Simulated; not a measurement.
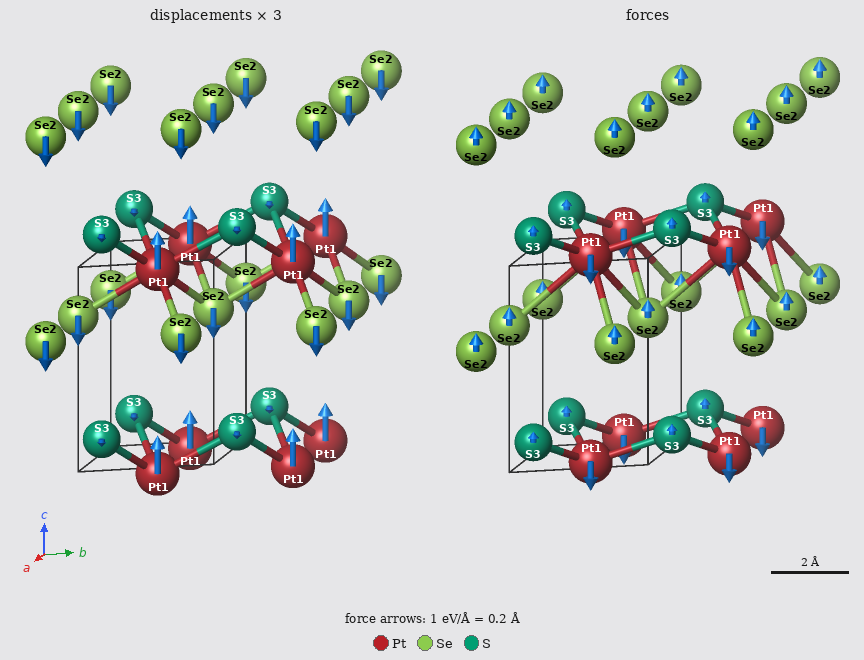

Left: a symmetric starting cell of PtSeS, with blue arrows for the displacements applied to it (without the part that the change of the cell carries along). Right: the displaced structure with the computed forces. Besides, the cell is strained by +0.9 % along c and +2.4 % across it (volume +5.7 %). A ball-and-stick model of the cell of the calculation, repeated 2 × 2 × 2 with one cell outlined, seen slightly off an axis.

The calculation used an electronic-structure code, DFT PBEsol, scalar-relativistic, plane waves, PAW. Set-up: plane-wave cutoff 420 eV; k-point mesh 12 × 12 × 8; occupations gaussian; smearing width 0.05 eV; no spin polarisation.

Question: Where do the forces point?

Answer: Atoms are displaced by up to 0.34 Å (root mean square over those that move 0.25 Å) relative to the cell: Pt1 0.34 Å along +c, S3 0.07 Å along −c, Se2 0.27 Å along −c. No relaxation follows. The starting cell wasn't computed here and needn't be at equilibrium, so the pressure needn't be due to the change alone. Among the bonded contacts that change: Pt–Se 2.512 → 2.926 Å, Pt–S 2.444 → 2.322 Å. The space group stays P3m1 (No. 156). The pressure is −9.7 GPa (not all of it need come from the change, since the unchanged cell can be under pressure at this level too). The principal stresses (compression positive) are −12.4 GPa along c and −8.4 GPa across it. The largest force is 3.9 eV/Å, on Pt1, along −c. The forces point straight back along the displacements (cosine −0.98).

Run time: the PBEsol single point behind this (3 atoms in its input) took 34 s of wall time on one thread (processor not recorded). Command: `dft run input.yaml --threads 1 --pin off --max-ram 1331MiB --backend cpu --events-out ev --progress --plain --runs-dir out`. The program was a development build.
